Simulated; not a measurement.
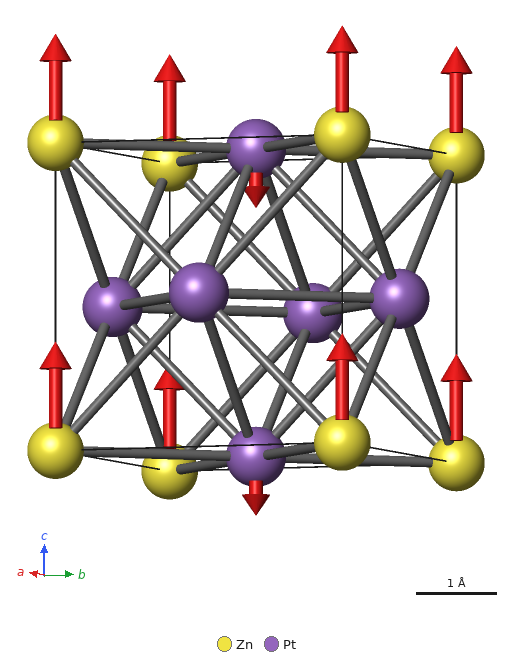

Normal modes of solid ZnPt3, at the zone centre. The optical levels lie at 110 (×3), 136 (×3), 197 (×3) cm⁻¹. One mode is drawn. The red arrows are the displacements of the atoms (eigenvector over the root of the mass), of arbitrary overall length and sign. A ball-and-stick model of the cell of the calculation, seen from a free direction.

Computed with an electronic-structure code, DFT PBEsol, scalar-relativistic, plane waves, PAW. (plane-wave cutoff 420 eV; k-point mesh 12 × 12 × 12; occupations fermi dirac; smearing width 0.15 eV; no spin polarisation)

The frequencies depend somewhat on the k-mesh and the smearing.

To which level does it belong?

The level at 136 cm⁻¹. This is the T₁u mode (triply degenerate; one member of the set is drawn), optical level 2 of 3, counted from below, infrared-active by symmetry. All motion is along c; the kinetic energy is shared as Zn 67 %, Pt 33 %. The crystal is a metal, so free carriers screen the infrared response.

Timing: a run of the PBEsol phonon calculation behind this needed 14 min of wall time on one thread of Arm Neoverse N1, with a peak memory of 2 GiB. The host was shared, so the time is rough. The program was a development build.
